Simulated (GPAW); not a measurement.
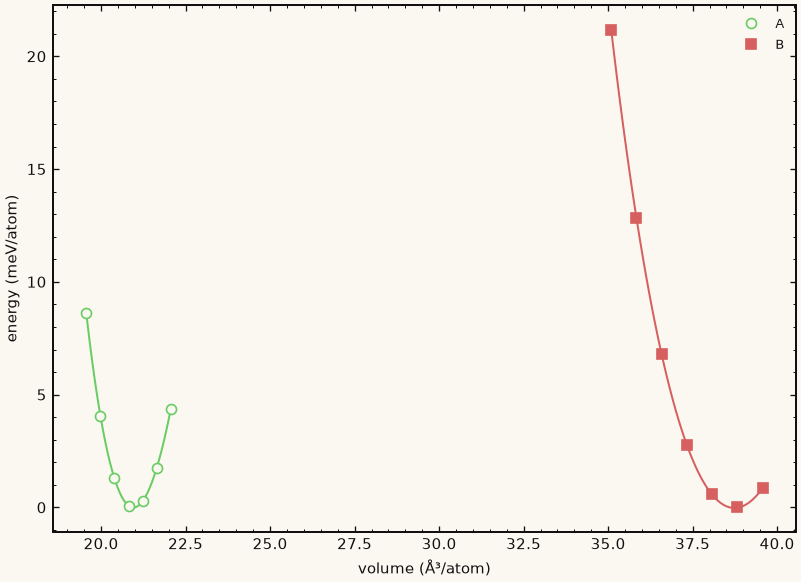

The figure compares two calculations of the energy against volume, each curve from its own zero. The first is for TlBr, space group Fm-3m (No. 225).

The cell holds 2 atoms.

How it was computed, with GPAW 26.7.0: PAW DFT in plane waves, on a grid or in atomic orbitals, no spin polarisation; energies at scaled volumes of the given cell, shape and fractions fixed, counted from the fit's minimum, third-order Birch-Murnaghan fit. Level: PBE.

```json
{"setting": "k mesh", "value": "7×7×7"}
{"setting": "occupations", "value": "Fermi–Dirac"}
{"setting": "smearing width", "value": "0.05 eV"}
{"setting": "potentials", "value": "GPAW PAW data sets (gpaw data 1.2.1)"}
{"setting": "wave cutoff", "value": "600 eV"}
{"setting": "program settings", "value": "basis pw"}
```

In the second, Tl is replaced by Li on all its sites, which gives LiBr in the same structure. The second calculation uses wave cutoff 800 eV and k mesh 8×8×8.

**Which of A and B is the second calculation, and what did the change do?**

A. The equilibrium volume falls from 38.74 to 20.96 Å³/atom (−46 %) and the bulk modulus rises from 16.3 to 26.3 GPa (+61 %).

For TlBr, limits of the calculation: spin-orbit coupling left out, heavy elements.

V0 and the bulk modulus come from third-order Birch–Murnaghan fits.

Cost: of two timed runs behind this (PBE equation of state; inputs of 2 atoms), the shorter took 77 s of wall time and the longer 2.2 min, on one thread of AMD EPYC 7R43 (Zen 3) or Arm Neoverse V1. The hosts were shared with other jobs.
